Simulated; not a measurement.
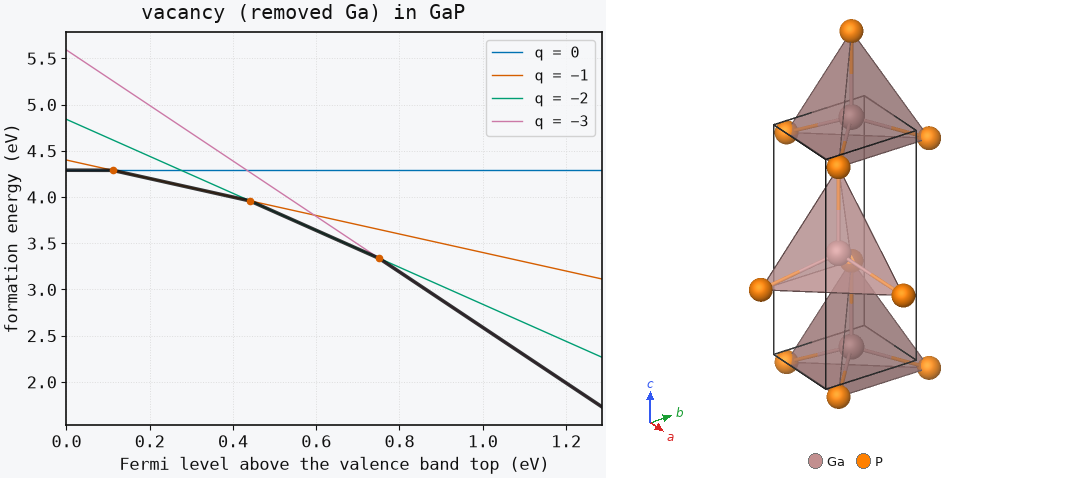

**Figure.** Formation energy of each charge state against the Fermi level for vacancy (removed Ga) in GaP. The thick line follows the lowest charge state; the axis spans the host's computed gap. The cell is drawn beside the plot.

The stable charge changes at 0.11 eV (0/−1), 0.44 eV (−1/−2) and 0.75 eV (−2/−3) above the valence band top. The lowest state is 0 at the valence band top, −2 at mid-gap and −3 at the conduction band bottom, 1.29 eV higher. With the Fermi level at mid-gap the formation energy is 3.6 eV against the elements' standard states.

How it was computed, with an electronic-structure code: charge states of a point defect in a periodic supercell, each relaxed, energies over the elements' standard states with the Fermi level at the host's valence band top, point-charge and potential alignment terms added, no band filling term, levels over that top; plane waves with PAW datasets; energies extrapolated to zero smearing. Level: PBE, allowed.

host atoms in supercell 48; wave cutoff 420 eV; k mesh 2×2×2; occupations Gaussian; smearing width 0.01 eV; k shift (0.5, 0.5, 0.5) (mesh steps); start displacement 0 Å; defect kind vacancy; removed element Ga; added element none; defect place (0.6667, 0.3333, 0.4999) (fraction of the host cell vector); host gap 1.287 eV; static dielectric xx yy zz (12.17, 12.17, 12.96).

Cell as given: a = 3.881 Å, b = 3.881 Å, c = 6.394 Å, α = 90.00°, β = 90.00°, γ = 120.00°; 4 atoms.

Note: a crossing between the sampled k points may be missed; bands overlap; charged cell in a neutralising background; coarse k mesh; narrow smearing for a metal; small supercell; starting moments lost; symmetry that the supercell leaves at the site kept.

Wall times, where recorded: PBE single point (48 atoms), 14 s on 4 threads of Intel Xeon 6975P-C (Granite Rapids); PBE relaxation (3 runs, 47 atoms), 4 to 5.7 min each on 4 threads of Arm Neoverse V2. Launch command: `dft run input.yaml --threads 4 --pin off --max-ram 6144MiB --backend cpu --events-out ev --progress --plain --runs-dir out`. Each time covers all that its run computed. The machines were shared, so the times are rough. The program was a development build.
